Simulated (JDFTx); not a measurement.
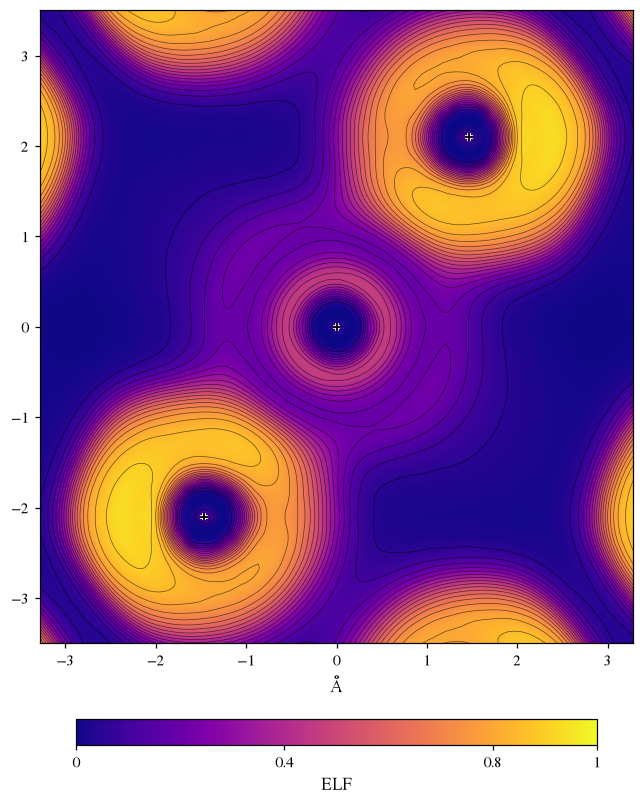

The ELF on a plane through atoms (crosses mark nuclei in the plane).

Computed with JDFTx, Kohn-Sham DFT of a periodic cell, PBEsol, PseudoDojo-SR-PBEsol-0.4.1-standard.

Candidates:
A. AgI, a = 6.56 Å, b = 6.56 Å, c = 6.56 Å, α = 90.00°, β = 90.00°, γ = 90.00°. Space group F-43m.
B. SnS2, a = 3.64 Å, b = 3.64 Å, c = 5.87 Å, α = 90.00°, β = 90.00°, γ = 120.00°. Space group P-3m1.
C. HgS, a = 5.58 Å, b = 5.58 Å, c = 5.58 Å, α = 90.00°, β = 90.00°, γ = 90.00°. Space group Fm-3m; a cell that goes back to a database of computed crystals (as listed there, or changed since), not necessarily the ambient phase; computed pressure about −5 GPa in this cell.

Question: Which candidate gave the map?

Answer: Candidate B: SnS2 on the (110) plane of the conventional cell, which holds Sn and S. Sn–S (2.56 Å): the ELF peaks at about 0.85 in the valence shell of S, 0.8 Å from its nucleus, and is about 0.55 at the midpoint.

Wall time of the runs: PBEsol equation of state (2 runs, 2 atoms), 72 to 92 s each; PBEsol single point (3 atoms), 3.1 min. They ran on one thread of Arm Neoverse V1 or Arm Neoverse V2. Each time covers all that its run computed. The hosts were shared, so the times are rough.
